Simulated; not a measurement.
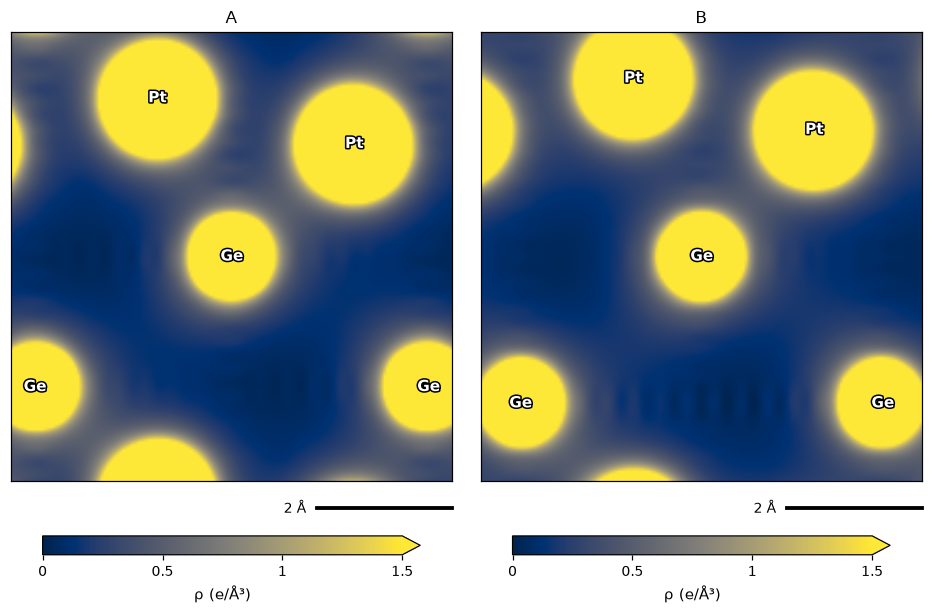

GePt. The valence pseudo-density of two cells that differ in size and shape, on the (010) plane of each (indices in the axes of the calculation cell), at one length scale and on one colour scale; one has 15.4 and the other 16.2 Å³ an atom.

Space group Pnma.

Level of theory: DFT PBE, scalar-relativistic, plane waves, PAW.

Core electrons are frozen (PAW), and the valence fields are smoothed inside the atomic spheres.

The larger cell:

```
Ge Pt
1.0
     5.82714    0.00000    0.00000
     0.00000    3.74452    0.00000
     0.00000    0.00000    5.94292
Ge Pt
4 4
Direct
  0.81323 0.75000 0.58749
  0.18677 0.25000 0.41251
  0.68677 0.25000 0.08749
  0.31323 0.75000 0.91251
  0.00178 0.75000 0.19301
  0.99822 0.25000 0.80699
  0.49822 0.25000 0.69301
  0.50178 0.75000 0.30699
```

The smaller cell: a = 5.361 Å, b = 3.445 Å, c = 6.686 Å, α = 90.00°, β = 90.00°, γ = 90.00°.

Which is the denser cell? Describe the effect of the change.

Panel B is the smaller cell, by 5 % in volume. From the larger cell to the smaller, one Ge–Pt contact goes from 2.46 to 2.51 Å, and the density at its midpoint from 0.56 to 0.51 e/Å³; the pressure goes from 7 to 20 GPa.

Run times: of two timed runs behind this (PBE single point; inputs of 8 atoms), the shorter took 36 s of wall time and the longer 37 s, on 2 threads of Arm Neoverse V2. Launch command: `dft run input.yaml --threads 2 --pin off --max-ram 5120MiB --backend cpu --events-out ev --progress --plain --runs-dir out`. The hosts were shared, so the times are rough. The program was a development build.
